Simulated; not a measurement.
## In$_{6}$P$_{6}$H$_{2}$N: geometry relaxation (part 4 of 5)

In$_{6}$P$_{6}$H$_{2}$N (slab, 15 atoms in the cell); DFT PBE+D3(BJ), scalar-relativistic, plane waves, PAW, spin-polarised; cutoff 420 eV, 2×3×1 k-mesh, Gaussian smearing of 0.05 eV, collinear spins. The structure derives from an entry of the Crystallography Open Database. The input holds or restrains some coordinates. It belongs to a series of runs on one base structure; here: 1 NH2 a cell, anchor, over a top P site.

Geometry of the input (Å; fractional positions):
```
8.3348  0.0000  0.0000
0.0000  5.8936  0.0000
0.0000  0.0000  22.7812
In 0.2500  0.5000  0.3512
In 0.7500  0.5000  0.3512
P  0.5000  0.2500  0.3512
P  0.0000  0.2500  0.3512
In 0.5000  0.0554  0.4524
In 0.0000  0.0554  0.4524
P  0.7500  0.8026  0.4364
P  0.2500  0.8026  0.4364
In 0.7500  0.4878  0.5144
In 0.2500  0.4878  0.5144
P  0.0000  0.2816  0.5492
P  0.5000  0.2816  0.5492
N  0.0000  0.2816  0.6405
H  -0.0321  0.1510  0.6675
H  0.0321  0.4121  0.6675
```

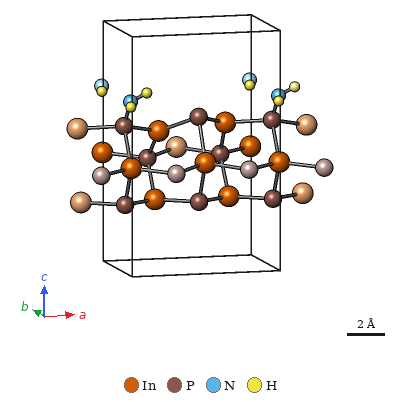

*The geometry at step 17 of the log (ball-and-stick view of the cell of the calculation, with the vacuum cut short, seen slightly off an axis; neighbours outside the cell are drawn fainter).*

Trajectory as extended XYZ, continued:
```
15
Lattice="8.3348 0.0000 0.0000 0.0000 5.8936 0.0000 0.0000 0.0000 22.7812" Properties=species:S:1:pos:R:3:forces:R:3 step=8 energy=-38537.99876
In    2.0837    2.9468    8.0000    0.0793  -0.2088   0.7089
In    6.2511    2.9468    8.0000   -0.0716  -0.1372   0.6755
P     4.1674    1.4734    8.0000   -0.0213   0.2817  -0.7499
P     0.0000    1.4734    8.0000   -0.0236   0.2315  -0.5108
In    4.1631    0.4534   10.3131    0.0031   0.0240   0.0083
In   -0.0061    0.2798   10.2495   -0.0042   0.0008  -0.0609
P     6.1922    4.7626    9.9988    0.0160   0.0041   0.0266
P     2.1254    4.7583    9.9930   -0.0163   0.0029   0.0143
In    6.0177    3.1340   11.9149   -0.0361  -0.0063  -0.0172
In    2.2356    3.0457   11.8193    0.0558  -0.0232  -0.0322
P    -0.0507    1.9460   12.2891   -0.0082  -0.0629   0.1817
P     4.1322    1.6160   12.6536   -0.0185  -0.0166   0.0231
N    -0.1019    1.3179   13.9168    0.0145  -0.1558  -0.0259
H    -0.0537    0.3045   14.0399    0.0084   0.1364  -0.1934
H     0.5732    1.7629   14.5374    0.0226  -0.0707  -0.0482
15
Lattice="8.3348 0.0000 0.0000 0.0000 5.8936 0.0000 0.0000 0.0000 22.7812" Properties=species:S:1:pos:R:3:forces:R:3 step=9 energy=-38538.03858
In    2.0837    2.9468    8.0000    0.0726  -0.2000   0.7247
In    6.2511    2.9468    8.0000   -0.0643  -0.1190   0.6873
P     4.1674    1.4734    8.0000   -0.0220   0.2551  -0.7079
P     0.0000    1.4734    8.0000   -0.0304   0.2544  -0.6109
In    4.1624    0.4613   10.3204   -0.0014  -0.0512  -0.0410
In   -0.0114    0.2765   10.2316    0.0039   0.0241   0.0235
P     6.1882    4.7571   10.0140   -0.0129  -0.0308   0.0114
P     2.1237    4.7560   10.0004    0.0180  -0.0093   0.0088
In    6.0051    3.1172   11.9235    0.0148   0.0062   0.0242
In    2.2492    3.0219   11.8074   -0.0455  -0.0023  -0.0134
P    -0.0511    1.9320   12.2806    0.0443  -0.0628   0.0474
P     4.1272    1.5910   12.6733   -0.0037   0.0216  -0.0087
N    -0.0762    1.2041   13.8623    0.0615  -0.1934   0.0332
H    -0.0140    0.1829   13.8942   -0.0011   0.2015  -0.1178
H     0.6233    1.6013   14.4911   -0.0339  -0.0943  -0.0609
15
Lattice="8.3348 0.0000 0.0000 0.0000 5.8936 0.0000 0.0000 0.0000 22.7812" Properties=species:S:1:pos:R:3:forces:R:3 step=10 energy=-38538.06993
In    2.0837    2.9468    8.0000    0.0729  -0.2310   0.7411
In    6.2511    2.9468    8.0000   -0.0647  -0.1507   0.7082
P     4.1674    1.4734    8.0000   -0.0193   0.2315  -0.7290
P     0.0000    1.4734    8.0000   -0.0352   0.2618  -0.6919
In    4.1668    0.4372   10.3091   -0.0181   0.0017  -0.0007
In   -0.0149    0.2589   10.2115    0.0010   0.0155   0.0261
P     6.1867    4.7290   10.0328    0.0365  -0.0237   0.0187
P     2.1236    4.7375   10.0091   -0.0114   0.0072   0.0167
In    6.0130    3.0944   11.9563    0.0095  -0.0218   0.0038
In    2.2418    3.0060   11.8222   -0.0031  -0.0377  -0.0306
P    -0.0438    1.8807   12.2758    0.0229  -0.0485   0.0337
P     4.1229    1.5633   12.6666   -0.0119   0.0281   0.0038
N    -0.0498    1.0554   13.8077    0.0506  -0.1012   0.0240
H     0.0208    0.0366   13.7623   -0.0026   0.1415  -0.0887
H     0.6603    1.4097   14.4494   -0.0271  -0.0729  -0.0352
15
Lattice="8.3348 0.0000 0.0000 0.0000 5.8936 0.0000 0.0000 0.0000 22.7812" Properties=species:S:1:pos:R:3:forces:R:3 step=11 energy=-38538.09027
In    2.0837    2.9468    8.0000    0.0682  -0.2342   0.7641
In    6.2511    2.9468    8.0000   -0.0579  -0.1513   0.7238
P     4.1674    1.4734    8.0000   -0.0131   0.1970  -0.7059
P     0.0000    1.4734    8.0000   -0.0366   0.2565  -0.7505
In    4.1755    0.4206   10.3052   -0.0052  -0.0184   0.0059
In   -0.0160    0.2497   10.1979    0.0129   0.0068   0.0134
P     6.1971    4.7030   10.0595    0.0102  -0.0145  -0.0034
P     2.1241    4.7260   10.0227   -0.0064  -0.0073  -0.0027
In    6.0312    3.0554   11.9769   -0.0046   0.0193   0.0106
In    2.2501    2.9693   11.8116    0.0177  -0.0003  -0.0217
P    -0.0246    1.8395   12.2754    0.0101  -0.0434   0.0196
P     4.1282    1.5387   12.6704   -0.0106   0.0050  -0.0036
N    -0.0176    0.9177   13.7498    0.0188  -0.0806  -0.0160
H     0.0577   -0.0922   13.6141   -0.0001   0.1017  -0.0244
H     0.7022    1.2190   14.4062   -0.0034  -0.0360  -0.0092
15
Lattice="8.3348 0.0000 0.0000 0.0000 5.8936 0.0000 0.0000 0.0000 22.7812" Properties=species:S:1:pos:R:3:forces:R:3 step=12 energy=-38538.09567
In    2.0837    2.9468    8.0000    0.0660  -0.2866   0.7541
In    6.2511    2.9468    8.0000   -0.0527  -0.1735   0.7280
P     4.1674    1.4734    8.0000   -0.0061   0.1782  -0.6886
P     0.0000    1.4734    8.0000   -0.0302   0.2687  -0.8208
In    4.1907    0.3958   10.2998    0.0191   0.0315   0.0002
In   -0.0022    0.2409   10.1853   -0.0139   0.0423   0.0096
P     6.2171    4.6835   10.0717    0.0066  -0.0014  -0.0052
P     2.1331    4.7127   10.0191    0.0008   0.0165   0.0075
In    6.0544    3.0479   12.0031    0.0182  -0.0282   0.0195
In    2.2771    2.9456   11.7923   -0.0276  -0.0519   0.0140
P     0.0028    1.8084   12.2720    0.0377  -0.0696   0.0442
P     4.1470    1.5203   12.6649   -0.0125   0.0011  -0.0023
N     0.0301    0.7929   13.6871    0.0327  -0.0884  -0.0551
H     0.1053   -0.2049   13.4683   -0.0051   0.1790   0.0390
H     0.7630    1.0416   14.3528   -0.0330  -0.0178  -0.0441
15
Lattice="8.3348 0.0000 0.0000 0.0000 5.8936 0.0000 0.0000 0.0000 22.7812" Properties=species:S:1:pos:R:3:forces:R:3 step=13 energy=-38538.03814 accepted=F
In    2.0837    2.9468    8.0000    0.0730  -0.0296   1.0199
In    6.2511    2.9468    8.0000   -0.0558  -0.1099   0.7242
P     4.1674    1.4734    8.0000    0.0445   0.1823  -0.7125
P     0.0000    1.4734    8.0000   -0.0695   0.2731  -0.8829
In    4.2718    0.4109   10.2955   -0.2837  -0.1680   0.0908
In   -0.0585    0.3143   10.2012    0.2827  -0.3168   0.0147
P     6.2509    4.6550   10.1069   -0.0748  -0.1263   0.0506
P     2.1174    4.7749   10.0799    0.0712  -0.2733  -0.1163
In    6.0940    3.0020   12.0735   -0.1596   0.2084  -0.0649
In    2.2673    2.8854   11.7639    0.1254   0.3604  -0.1971
P     0.0330    1.7828   12.3191   -0.1326   0.1567   0.0476
P     4.1332    1.5021   12.6733    0.1523  -0.0248  -0.0088
N     0.0737    0.7850   13.7292   -0.0248   0.1437   0.0698
H     0.1225   -0.2066   13.5254    0.0250  -0.2627  -0.0310
H     0.8103    1.0338   14.3876    0.0265  -0.0132  -0.0041
15
Lattice="8.3348 0.0000 0.0000 0.0000 5.8936 0.0000 0.0000 0.0000 22.7812" Properties=species:S:1:pos:R:3:forces:R:3 step=14 energy=-38538.09723
In    2.0837    2.9468    8.0000    0.0708  -0.2808   0.7910
In    6.2511    2.9468    8.0000   -0.0535  -0.1560   0.7338
P     4.1674    1.4734    8.0000   -0.0039   0.1728  -0.6808
P     0.0000    1.4734    8.0000   -0.0265   0.2729  -0.8290
In    4.2014    0.4037   10.3043    0.0298  -0.0203  -0.0155
In    0.0020    0.2384   10.1828   -0.0010   0.0023   0.0128
P     6.2217    4.6810   10.0766    0.0043  -0.0095  -0.0112
P     2.1433    4.7119   10.0245   -0.0006  -0.0067  -0.0111
In    6.0781    3.0511   12.0198    0.0134   0.0037  -0.0012
In    2.2979    2.9164   11.7715   -0.0298  -0.0003   0.0181
P     0.0219    1.7993   12.2690    0.0084  -0.0094   0.0183
P     4.1708    1.5157   12.6722   -0.0297   0.0091  -0.0109
N     0.0461    0.8016   13.6921    0.0382  -0.0290  -0.0087
H     0.0728   -0.1989   13.4878   -0.0010   0.0715   0.0163
H     0.8049    1.0300   14.3349   -0.0188  -0.0203  -0.0217
15
Lattice="8.3348 0.0000 0.0000 0.0000 5.8936 0.0000 0.0000 0.0000 22.7812" Properties=species:S:1:pos:R:3:forces:R:3 step=15 energy=-38538.09935
In    2.0837    2.9468    8.0000    0.0715  -0.2760   0.8056
In    6.2511    2.9468    8.0000   -0.0521  -0.1635   0.7232
P     4.1674    1.4734    8.0000    0.0051   0.1805  -0.6916
P     0.0000    1.4734    8.0000   -0.0300   0.2727  -0.8250
In    4.2165    0.4001   10.3016   -0.0015  -0.0142  -0.0029
In    0.0048    0.2458   10.1878    0.0251  -0.0128  -0.0020
P     6.2343    4.6762   10.0766   -0.0121   0.0008  -0.0006
P     2.1469    4.7182   10.0204    0.0023  -0.0226  -0.0073
In    6.0838    3.0541   12.0283   -0.0193   0.0115   0.0050
In    2.2905    2.9191   11.7658    0.0017   0.0252  -0.0154
P     0.0247    1.8010   12.2764    0.0055   0.0114  -0.0003
P     4.1652    1.5225   12.6643   -0.0077  -0.0066   0.0010
N     0.0757    0.8198   13.7072    0.0536   0.0060   0.0354
H     0.0510   -0.1819   13.5153   -0.0029   0.0210   0.0156
H     0.8723    1.0257   14.3120   -0.0392  -0.0334  -0.0407
15
Lattice="8.3348 0.0000 0.0000 0.0000 5.8936 0.0000 0.0000 0.0000 22.7812" Properties=species:S:1:pos:R:3:forces:R:3 step=16 energy=-38538.10078
In    2.0837    2.9468    8.0000    0.0714  -0.2947   0.8065
In    6.2511    2.9468    8.0000   -0.0484  -0.1691   0.7190
P     4.1674    1.4734    8.0000    0.0122   0.1882  -0.7003
P     0.0000    1.4734    8.0000   -0.0307   0.2736  -0.8260
In    4.2325    0.3953   10.2989   -0.0157  -0.0030   0.0011
In    0.0152    0.2495   10.1923    0.0248  -0.0072  -0.0052
P     6.2486    4.6713   10.0786   -0.0198   0.0105   0.0026
P     2.1557    4.7215   10.0092    0.0037  -0.0263  -0.0005
In    6.0861    3.0597   12.0413   -0.0197   0.0136   0.0171
In    2.2887    2.9217   11.7520    0.0109   0.0345  -0.0267
P     0.0312    1.8065   12.2811   -0.0030   0.0185  -0.0125
P     4.1585    1.5254   12.6571    0.0093  -0.0123   0.0047
N     0.1223    0.8550   13.7286    0.2683  -0.2104   0.1381
H    -0.0283   -0.1483   13.5626    0.0788   0.3151   0.1099
H     1.0006    0.9933   14.2496   -0.3422  -0.1310  -0.2281
15
Lattice="8.3348 0.0000 0.0000 0.0000 5.8936 0.0000 0.0000 0.0000 22.7812" Properties=species:S:1:pos:R:3:forces:R:3 step=17 energy=-38538.10615
In    2.0837    2.9468    8.0000    0.0717  -0.3048   0.8051
In    6.2511    2.9468    8.0000   -0.0468  -0.1651   0.7238
P     4.1674    1.4734    8.0000    0.0084   0.1888  -0.7012
P     0.0000    1.4734    8.0000   -0.0314   0.2779  -0.8342
In    4.2287    0.3970   10.2996   -0.0027  -0.0003  -0.0004
In    0.0160    0.2488   10.1926    0.0139   0.0004   0.0079
P     6.2457    4.6736   10.0795   -0.0111   0.0026  -0.0047
P     2.1555    4.7209   10.0068    0.0007  -0.0288  -0.0041
In    6.0854    3.0650   12.0450   -0.0061   0.0212   0.0214
In    2.2891    2.9251   11.7519   -0.0020   0.0315  -0.0134
P     0.0308    1.8090   12.2806    0.0134  -0.0010  -0.0009
P     4.1591    1.5279   12.6577   -0.0081  -0.0162  -0.0004
N     0.1417    0.8772   13.7406    0.2686  -0.2597   0.1053
H    -0.1182   -0.1103   13.6078    0.1298   0.3576   0.1079
H     1.0712    0.9364   14.1851   -0.3982  -0.1040  -0.2122
15
Lattice="8.3348 0.0000 0.0000 0.0000 5.8936 0.0000 0.0000 0.0000 22.7812" Properties=species:S:1:pos:R:3:forces:R:3 step=18 energy=-38538.11884
In    2.0837    2.9468    8.0000    0.0777  -0.3299   0.8251
In    6.2511    2.9468    8.0000   -0.0518  -0.1670   0.7786
P     4.1674    1.4734    8.0000    0.0083   0.1889  -0.7136
P     0.0000    1.4734    8.0000   -0.0349   0.2751  -0.8110
In    4.2309    0.4045   10.3049    0.0068   0.0004  -0.0088
In    0.0102    0.2418   10.1972   -0.0062  -0.0035   0.0058
P     6.2391    4.6649   10.0956    0.0023   0.0133  -0.0097
P     2.1555    4.7207    9.9996    0.0050   0.0142  -0.0021
In    6.0930    3.1045   12.1144   -0.0126  -0.0323  -0.0564
In    2.2792    2.9448   11.7626   -0.0005  -0.0222  -0.0133
P     0.0309    1.8000   12.2886    0.0058   0.0412   0.0115
P     4.1518    1.5393   12.6561   -0.0210   0.0046   0.0185
N     0.1962    0.9263   13.7768    0.0763  -0.0581   0.0220
H    -0.2062   -0.0138   13.7593    0.0167   0.1085  -0.0137
H     1.1661    0.8754   14.0994   -0.0718  -0.0332  -0.0327
15
Lattice="8.3348 0.0000 0.0000 0.0000 5.8936 0.0000 0.0000 0.0000 22.7812" Properties=species:S:1:pos:R:3:forces:R:3 step=19 energy=-38538.10851 accepted=F
In    2.0837    2.9468    8.0000    0.0507  -0.2718   0.7423
In    6.2511    2.9468    8.0000   -0.0287  -0.1439   0.7005
P     4.1674    1.4734    8.0000    0.0189   0.2238  -0.6766
P     0.0000    1.4734    8.0000   -0.0492   0.2878  -0.8141
In    4.2315    0.4245   10.3103   -0.0894  -0.0278  -0.0522
In    0.0107    0.2823   10.2199   -0.0123   0.0357  -0.0053
P     6.2360    4.7028   10.0672    0.0373  -0.1129   0.0334
P     2.1503    4.7682    9.9635    0.0441  -0.1066   0.0500
In    6.0425    3.0601   12.0087    0.0157   0.0980   0.1227
In    2.2853    2.9891   11.7252   -0.0403   0.1444  -0.0540
P     0.0360    1.8905   12.2760    0.0034  -0.1664  -0.0410
P     4.0987    1.5450   12.6660    0.1324   0.0121  -0.0526
N     0.2749    1.0255   13.7618   -0.0656  -0.0735   0.0309
H    -0.2582    0.1533   13.8106    0.0641   0.0933   0.0205
H     1.2653    0.8251   13.9332   -0.0809   0.0078  -0.0044
15
Lattice="8.3348 0.0000 0.0000 0.0000 5.8936 0.0000 0.0000 0.0000 22.7812" Properties=species:S:1:pos:R:3:forces:R:3 step=20 energy=-38538.12525
In    2.0837    2.9468    8.0000    0.0697  -0.3251   0.8006
In    6.2511    2.9468    8.0000   -0.0438  -0.1689   0.7526
P     4.1674    1.4734    8.0000    0.0124   0.2005  -0.7167
P     0.0000    1.4734    8.0000   -0.0356   0.2747  -0.8105
In    4.2330    0.4062   10.3028   -0.0033  -0.0021  -0.0069
In    0.0114    0.2509   10.2037   -0.0015   0.0113  -0.0017
P     6.2419    4.6708   10.0869    0.0018  -0.0021   0.0035
P     2.1567    4.7313    9.9884    0.0009  -0.0067   0.0034
In    6.0854    3.0921   12.0874   -0.0020  -0.0019  -0.0061
In    2.2842    2.9563   11.7489    0.0049   0.0053   0.0009
P     0.0394    1.8221   12.2858   -0.0289  -0.0092  -0.0222
P     4.1419    1.5396   12.6547    0.0135   0.0060  -0.0028
N     0.2191    0.9570   13.7771    0.0964  -0.1317   0.0509
H    -0.2665    0.0547   13.7941    0.0767   0.1598  -0.0060
H     1.2032    0.8198   14.0333   -0.1611  -0.0098  -0.0390
15
Lattice="8.3348 0.0000 0.0000 0.0000 5.8936 0.0000 0.0000 0.0000 22.7812" Properties=species:S:1:pos:R:3:forces:R:3 step=21 energy=-38538.12832
In    2.0837    2.9468    8.0000    0.0697  -0.3259   0.7936
In    6.2511    2.9468    8.0000   -0.0446  -0.1728   0.7445
P     4.1674    1.4734    8.0000    0.0154   0.2114  -0.7336
P     0.0000    1.4734    8.0000   -0.0294   0.2793  -0.8130
In    4.2351    0.4082   10.3007    0.0018   0.0022   0.0062
In    0.0155    0.2539   10.2050   -0.0003   0.0028   0.0008
P     6.2458    4.6761   10.0789   -0.0024   0.0032   0.0051
P     2.1600    4.7331    9.9857    0.0015   0.0004   0.0050
In    6.0958    3.1016   12.0788   -0.0093  -0.0058  -0.0053
In    2.2961    2.9666   11.7537   -0.0166  -0.0074   0.0112
P     0.0452    1.8305   12.2807    0.0163   0.0108   0.0010
P     4.1560    1.5472   12.6514    0.0067  -0.0022  -0.0025
N     0.2171    0.9882   13.7873   -0.0129  -0.0338  -0.0158
H    -0.3274    0.1246   13.8315    0.0228   0.0428   0.0162
H     1.1930    0.7855   14.0157   -0.0187  -0.0050  -0.0135
15
Lattice="8.3348 0.0000 0.0000 0.0000 5.8936 0.0000 0.0000 0.0000 22.7812" Properties=species:S:1:pos:R:3:forces:R:3 step=22 energy=-38538.12875
In    2.0837    2.9468    8.0000    0.0716  -0.3199   0.7877
In    6.2511    2.9468    8.0000   -0.0480  -0.1725   0.7468
P     4.1674    1.4734    8.0000    0.0149   0.2043  -0.7320
P     0.0000    1.4734    8.0000   -0.0319   0.2898  -0.8306
In    4.2285    0.4156   10.3040   -0.0017  -0.0062  -0.0012
In    0.0103    0.2495   10.1991    0.0000   0.0022   0.0170
P     6.2375    4.6777   10.0791    0.0036  -0.0062   0.0117
P     2.1575    4.7346    9.9864    0.0006   0.0077   0.0072
In    6.0959    3.0960   12.0750   -0.0077   0.0020  -0.0061
In    2.2867    2.9836   11.7699    0.0005  -0.0214   0.0069
P     0.0448    1.8217   12.2777    0.0047   0.0094  -0.0079
P     4.1497    1.5544   12.6528    0.0058  -0.0108   0.0049
N     0.2286    0.9770   13.7818   -0.0306   0.0234  -0.0189
H    -0.3525    0.1409   13.8512   -0.0237  -0.0005   0.0028
H     1.2007    0.7257   13.9694    0.0419  -0.0014   0.0118
15
Lattice="8.3348 0.0000 0.0000 0.0000 5.8936 0.0000 0.0000 0.0000 22.7812" Properties=species:S:1:pos:R:3:forces:R:3 step=23 energy=-38538.12969
In    2.0837    2.9468    8.0000    0.0712  -0.3117   0.7949
In    6.2511    2.9468    8.0000   -0.0483  -0.1710   0.7499
P     4.1674    1.4734    8.0000    0.0148   0.2000  -0.7233
P     0.0000    1.4734    8.0000   -0.0279   0.2779  -0.8180
In    4.2277    0.4143   10.3044   -0.0030  -0.0140  -0.0177
In    0.0108    0.2500   10.2017    0.0020  -0.0099   0.0090
P     6.2375    4.6780   10.0795   -0.0044   0.0031   0.0002
P     2.1574    4.7318    9.9927    0.0063   0.0061  -0.0009
In    6.0905    3.0942   12.0700    0.0070   0.0093  -0.0121
In    2.2909    2.9814   11.7785    0.0047   0.0027  -0.0036
P     0.0435    1.8311   12.2713   -0.0248   0.0098   0.0238
P     4.1529    1.5463   12.6564    0.0038   0.0015   0.0046
N     0.2094    1.0103   13.7913    0.0263  -0.0752   0.0003
H    -0.4067    0.1989   13.8821    0.0445   0.0589  -0.0021
H     1.1754    0.7224   13.9729   -0.0722   0.0125  -0.0050
15
Lattice="8.3348 0.0000 0.0000 0.0000 5.8936 0.0000 0.0000 0.0000 22.7812" Properties=species:S:1:pos:R:3:forces:R:3 step=24 energy=-38538.13018
In    2.0837    2.9468    8.0000    0.0671  -0.3113   0.7936
In    6.2511    2.9468    8.0000   -0.0446  -0.1722   0.7443
P     4.1674    1.4734    8.0000    0.0132   0.2099  -0.7329
P     0.0000    1.4734    8.0000   -0.0266   0.2732  -0.8052
In    4.2264    0.4119   10.3015   -0.0037   0.0037   0.0003
In    0.0113    0.2544   10.2071   -0.0004   0.0076  -0.0010
P     6.2381    4.6827   10.0751    0.0027  -0.0057  -0.0031
P     2.1560    4.7327    9.9932   -0.0011  -0.0026  -0.0011
In    6.0855    3.1024   12.0647   -0.0071   0.0014  -0.0016
In    2.2897    2.9793   11.7767   -0.0008   0.0022   0.0052
P     0.0358    1.8414   12.2751    0.0058  -0.0186   0.0160
P     4.1540    1.5470   12.6540    0.0032   0.0045  -0.0033
N     0.1972    1.0187   13.7947    0.0065  -0.0271  -0.0098
H    -0.4339    0.2208   13.8910    0.0225   0.0272   0.0001
H     1.1574    0.7131   13.9721   -0.0367   0.0079  -0.0016
15
Lattice="8.3348 0.0000 0.0000 0.0000 5.8936 0.0000 0.0000 0.0000 22.7812" Properties=species:S:1:pos:R:3:forces:R:3 step=25 energy=-38538.13018
In    2.0837    2.9468    8.0000    0.0671  -0.3113   0.7936
In    6.2511    2.9468    8.0000   -0.0446  -0.1722   0.7443
P     4.1674    1.4734    8.0000    0.0132   0.2099  -0.7329
P     0.0000    1.4734    8.0000   -0.0266   0.2732  -0.8052
In    4.2264    0.4119   10.3015   -0.0037   0.0037   0.0003
In    0.0113    0.2544   10.2071   -0.0004   0.0076  -0.0010
P     6.2381    4.6827   10.0751    0.0027  -0.0057  -0.0031
P     2.1560    4.7327    9.9932   -0.0011  -0.0026  -0.0011
In    6.0855    3.1024   12.0647   -0.0071   0.0014  -0.0016
In    2.2897    2.9793   11.7767   -0.0008   0.0022   0.0052
P     0.0358    1.8414   12.2751    0.0058  -0.0186   0.0160
P     4.1540    1.5470   12.6540    0.0032   0.0045  -0.0033
N     0.1972    1.0187   13.7947    0.0066  -0.0271  -0.0098
H    -0.4339    0.2208   13.8910    0.0225   0.0272   0.0001
H     1.1574    0.7131   13.9721   -0.0367   0.0079  -0.0016
```

Cost: the PBE+D3(BJ) relaxation behind this (15 atoms in its input) took 32 min of wall time on 4 threads of Intel Xeon at 2.5 GHz (Skylake/Cascade Lake), with a peak memory of 2.2 GiB. Command: `dft run input.yaml --threads 4 --pin off --max-ram 10240MiB --backend cpu --events-out ev --progress --plain --runs-dir out`. The host was shared with other jobs. The program was a development build.
